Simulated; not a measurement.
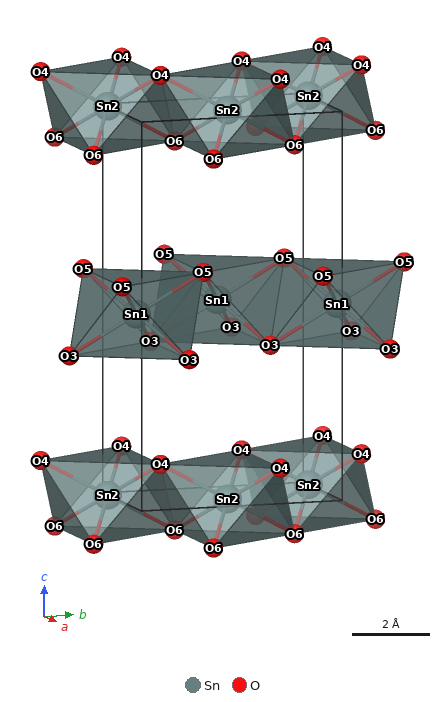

Figure 1. The input geometry of run 1 (polyhedral view of the cell 2 times as large as that of the calculation, set on its symmetry axes, seen slightly off an axis; polyhedra are completed across the faces of the cell; atoms are numbered from 1 in the order of the input).

## SnO₂: a changed input and its effect

System: SnO₂ (C222₁, 6 atoms in the cell).
Method of run 1: DFT PBE+D3(BJ), scalar-relativistic, plane waves, PAW, PAW set soft_1, no spin polarisation.

The structure derives from a Materials Project entry. Text and figures count atoms from 1; the logs count them from 0 in places.

### Input file, run 1
```yaml
crystal:
  lattice:
    - [3.2112908149, 0.0, 0.0]
    - [-1.6056454074, 2.7810594246, 0.0]
    - [0.0, 0.0, 10.3366770592]
  atoms:
    - { symbol: Sn, position: [-0.1299952337, 0.0, 0.5] }
    - { symbol: Sn, position: [0.1299952337, 0.0, 0.0] }
    - { symbol: O, position: [0.5350373549, 0.3333333333, 0.4018520904] }
    - { symbol: O, position: [0.7982959785, 0.3333333333, 0.0981479096] }
    - { symbol: O, position: [0.2017040215, 0.6666666667, 0.5981479096] }
    - { symbol: O, position: [0.4649626451, 0.6666666667, 0.9018520904] }
basis:
  ecutwfc: 520.0
kpoints:
  mp_grid: { grid: [12, 12, 4] }
hamiltonian:
  xc: pbe
  pseudopotentials: { kind: paw, paw: { folder: soft_1 } }
  dispersion: d3bj
scf:
  occupations: { method: gaussian, width: 0.05 }
output:
  forces: true
  stress: true
  eigenvalues: true
```

Launched with:
```bash
dft run input.yaml --threads 2 --pin off --max-ram 4096MiB --backend cpu --events-out ev --progress --plain --runs-dir out
```

Hardware: 2 threads of Arm Neoverse N1, 98 GiB of memory available, shared host.

### Output, shortened to warnings, some set-up lines, iterations and results (run 1)
```
Basis set: ecut = 520 eV, 2433 PW (Γ), exchange–correlation on 48×48×160 points (8 copies of the dense FFT grid, shifted against one another)
Symmetry: 4 space group operations
k-points: 129 of 576 (time reversal used)
Initial density: superposition of atomic densities (chi_scale 0.1, normalization cell, long waves kept (reshape's long-wave potential 0.14 eV rms))
[...]
SCF iter   1: F=—  HF=-14318.934904 eV  |F-HF|=—  |Δ(HF+E_count)|=         —  Δρ=6.06e-2  dr2=2.91e0  ethr=3.10e-3  ⟨swp⟩=6.5  Hψ=20174  notcnv=0
SCF iter   2: F=—  HF=-14318.302934 eV  |F-HF|=—  |Δ(HF+E_count)|=   6.32e-1  Δρ=3.05e-2  dr2=6.22e-1  ethr=3.10e-3  ⟨swp⟩=3.0  Hψ=8934  notcnv=0  defer=249
SCF iter   3: F=—  HF=-14318.210650 eV  |F-HF|=—  |Δ(HF+E_count)|=   9.23e-2  Δρ=9.97e-3  dr2=1.15e-1  ethr=1.20e-3  ⟨swp⟩=3.2  Hψ=7791  notcnv=0  defer=120
SCF iter   4: F=—  HF=-14318.199008 eV  |F-HF|=—  |Δ(HF+E_count)|=   1.16e-2  Δρ=2.67e-3  dr2=5.12e-3  ethr=2.20e-4  ⟨swp⟩=2.0  Hψ=5963  notcnv=0  defer=120
SCF iter   5: F=—  HF=-14318.203867 eV  |F-HF|=—  |Δ(HF+E_count)|=   4.86e-3  Δρ=7.95e-4  dr2=5.19e-4  ethr=9.84e-6  ⟨swp⟩=2.0  Hψ=5820  notcnv=0  defer=121
SCF iter   6: F=—  HF=-14318.204924 eV  |F-HF|=—  |Δ(HF+E_count)|=   1.06e-3  Δρ=1.04e-4  dr2=8.89e-6  ethr=9.98e-7  ⟨swp⟩=2.0  Hψ=6207  notcnv=0  defer=121
SCF iter   7: F=—  HF=-14318.204958 eV  |F-HF|=—  |Δ(HF+E_count)|=   3.38e-5  Δρ=2.49e-5  dr2=5.41e-7  ethr=1.71e-8  ⟨swp⟩=3.0  Hψ=8819  notcnv=0  defer=121
SCF iter   8: F=-14318.204960 eV  HF=-14318.204959 eV  |F-HF|=3.01e-8  |Δ(HF+E_count)|=   1.67e-6  Δρ=4.54e-6  dr2=2.13e-8  ethr=1.92e-10  ⟨swp⟩=12.6  Hψ=21531  notcnv=0
SCF 1 converged in 8 iterations: F = -14318.204960 eV  dr2 = 2.13e-8
SCF converged after 8 iterations
Free energy (F): -14318.204960 eV
Harris-Foulkes:  -14318.204959 eV  (|F-HF|=3.01e-8)
Internal energy: -14318.204960 eV  (E = F + TS)
E sigma→0 (E₀):  -14318.204960 eV
Fermi energy:    6.373273 eV
--- Per-component energies (eV) ---
  E_band       = -308.237202
  E_kinetic    = 1012.124055
  E_local      = -4858.666428  (includes V_loc(G=0)·N_el)
  E_nonlocal   = 499.968085
  E_hartree    = 2195.987575
  E_xc         = -535.656449
  E_vxc        = -523.418527  (∫ρ·V_xc dr)
  E_paw        = -9397.067426  (= ΣΔE_a)
  E_vpaw       = -830.219163  (= ΣTr[D̂ρ^β])
  E_aug_tail   = 0.000973  (compensation charges beyond the density's cutoff)
  E_ewald      = -3233.907660
  E_disp       = -0.987685  (pairwise vdW)
  E_smearing   = -0.000000  (= −TS)
  E_closure    = 0.000000  (closes the sum)
  Σ components = -14318.204960   (vs F -14318.204960, Δ=0.00e0)
--- Forces (eV/Å), atoms counted from 1 ---
  atom   1  Sn    -0.07794552     0.00000000    -0.00000000
  atom   2  Sn     0.07794552    -0.00000000     0.00000000
  atom   3  O      0.00824633    -0.00441512    -0.02608723
  atom   4  O     -0.00824633    -0.00441512     0.02608723
  atom   5  O      0.00824633     0.00441512     0.02608723
  atom   6  O     -0.00824633     0.00441512    -0.02608723
  max |Σ_I F_I| component: 8.67e-19 eV/Å
--- Stress (GPa, compression-positive) ---
        0.243416      -0.000000      -0.000000
       -0.000000       0.039139      -0.000000
       -0.000000      -0.000000      -0.718790
  P = ⅓ Tr σ = -0.1454 GPa (-1.454 kbar)
```

For run 2 the input was changed thus:
```diff
+  xc_grid: 2
-  mp_grid: { grid: [12, 12, 4] }
+  mp_grid: { grid: [12, 12, 4], shift: [0.5, 0.5, 0.5] }
```

Predict how the results change.

The energy doesn't change within 0.01 meV per atom. The gap on the mesh goes from 2.15 to 2.30 eV. The SCF takes 9 iterations against 8. The irreducible k-points go from 129 to 144.

### Output, shortened to warnings, some set-up lines, iterations and results (run 2)
```
Warning: crystal.symmetry: narrowed to the stabiliser of the k-point mesh — unitary ops 4 → 2; excluded 2 operations that carry a point of the 12×12×4 mesh (shift [0.5, 0.5, 0.5]) off the mesh (the run samples exactly the mesh kpoints.mp_grid names, as under crystal.symmetry.detect: false, and its converged state has the mesh's symmetry, not the crystal's; ε∞, the Born charges and the force …
Basis set: ecut = 520 eV, 2433 PW (Γ), exchange–correlation on 48×48×160 points (8 copies of the dense FFT grid, shifted against one another)
Symmetry: 2 space group operations
k-points: 144 of 576 (time reversal used)
Initial density: superposition of atomic densities (chi_scale 0.1, normalization cell, long waves kept (reshape's long-wave potential 0.14 eV rms))
[...]
SCF iter   1: F=—  HF=-14318.934835 eV  |F-HF|=—  |Δ(HF+E_count)|=         —  Δρ=6.06e-2  dr2=2.91e0  ethr=3.10e-3  ⟨swp⟩=6.6  Hψ=22628  notcnv=0
SCF iter   2: F=—  HF=-14318.302864 eV  |F-HF|=—  |Δ(HF+E_count)|=   6.32e-1  Δρ=3.05e-2  dr2=6.22e-1  ethr=3.10e-3  ⟨swp⟩=2.9  Hψ=9981  notcnv=0  defer=278
SCF iter   3: F=—  HF=-14318.210643 eV  |F-HF|=—  |Δ(HF+E_count)|=   9.22e-2  Δρ=9.96e-3  dr2=1.14e-1  ethr=1.20e-3  ⟨swp⟩=3.1  Hψ=8688  notcnv=0  defer=134
SCF iter   4: F=—  HF=-14318.199010 eV  |F-HF|=—  |Δ(HF+E_count)|=   1.16e-2  Δρ=2.67e-3  dr2=5.13e-3  ethr=2.20e-4  ⟨swp⟩=2.1  Hψ=6658  notcnv=0  defer=134
SCF iter   5: F=—  HF=-14318.203867 eV  |F-HF|=—  |Δ(HF+E_count)|=   4.86e-3  Δρ=7.95e-4  dr2=5.19e-4  ethr=9.86e-6  ⟨swp⟩=2.0  Hψ=6484  notcnv=0  defer=134
SCF iter   6: F=—  HF=-14318.204924 eV  |F-HF|=—  |Δ(HF+E_count)|=   1.06e-3  Δρ=1.04e-4  dr2=8.90e-6  ethr=9.98e-7  ⟨swp⟩=2.0  Hψ=6971  notcnv=0  defer=134
SCF iter   7: F=—  HF=-14318.204957 eV  |F-HF|=—  |Δ(HF+E_count)|=   3.35e-5  Δρ=2.85e-5  dr2=6.92e-7  ethr=1.71e-8  ⟨swp⟩=3.0  Hψ=9997  notcnv=0  defer=134
SCF iter   8: F=—  HF=-14318.204959 eV  |F-HF|=—  |Δ(HF+E_count)|=   1.80e-6  Δρ=3.27e-5  dr2=8.74e-7  ethr=1.92e-10  ⟨swp⟩=13.7  Hψ=24986  notcnv=0
SCF iter   9: F=-14318.204959 eV  HF=-14318.204959 eV  |F-HF|=5.63e-8  |Δ(HF+E_count)|=   1.13e-7  Δρ=1.01e-5  dr2=8.48e-8  ethr=1.92e-10  ⟨swp⟩=5.9  Hψ=22317  notcnv=0
SCF 1 converged in 9 iterations: F = -14318.204959 eV  dr2 = 8.48e-8
SCF converged after 9 iterations
Free energy (F): -14318.204959 eV
Harris-Foulkes:  -14318.204959 eV  (|F-HF|=5.63e-8)
Internal energy: -14318.204959 eV  (E = F + TS)
E sigma→0 (E₀):  -14318.204959 eV
Fermi energy:    6.441864 eV
--- Per-component energies (eV) ---
  E_band       = -308.236757
  E_kinetic    = 1012.124114
  E_local      = -4858.666343  (includes V_loc(G=0)·N_el)
  E_nonlocal   = 499.968306
  E_hartree    = 2195.987335
  E_xc         = -535.656397
  E_vxc        = -523.418460  (∫ρ·V_xc dr)
  E_paw        = -9397.067602  (= ΣΔE_a)
  E_vpaw       = -830.219347  (= ΣTr[D̂ρ^β])
  E_aug_tail   = 0.000973  (compensation charges beyond the density's cutoff)
  E_ewald      = -3233.907660
  E_disp       = -0.987685  (pairwise vdW)
  E_smearing   = -0.000000  (= −TS)
  E_closure    = 0.000000  (closes the sum)
  Σ components = -14318.204959   (vs F -14318.204959, Δ=0.00e0)
--- Forces (eV/Å), atoms counted from 1 ---
  atom   1  Sn    -0.07794557    -0.00000006     0.00008659
  atom   2  Sn     0.07794557     0.00000006     0.00008659
  atom   3  O      0.00824692    -0.00441401    -0.02611980
  atom   4  O     -0.00824587    -0.00441403     0.02605201
  atom   5  O      0.00824587     0.00441403     0.02605201
  atom   6  O     -0.00824692     0.00441401    -0.02611980
  max |Σ_I F_I| component: 3.76e-5 eV/Å
--- Stress (GPa, compression-positive) ---
        0.243442       0.000006      -0.000000
        0.000006       0.039171       0.000000
       -0.000000       0.000000      -0.718795
  P = ⅓ Tr σ = -0.1454 GPa (-1.454 kbar)
```

### The two runs side by side

| quantity | run 1 | run 2 |
| --- | --- | --- |
| outcome | converged | converged |
| free energy per atom (eV) | −2386.3675 | −2386.3675 |
| gap on the mesh (eV) | 2.15 | 2.30 |
| pressure (GPa) | −0.15 | −0.15 |
| largest force (eV/Å) | 0.078 | 0.078 |
| SCF iterations | 8 | 9 |
| irreducible k-points | 129 | 144 |
| plane waves at Γ | 2433 | 2433 |
| wall time (shared host) | 43 s | 59 s |

For run 2: Warnings: the k-point mesh lowers the symmetry that the run can use.
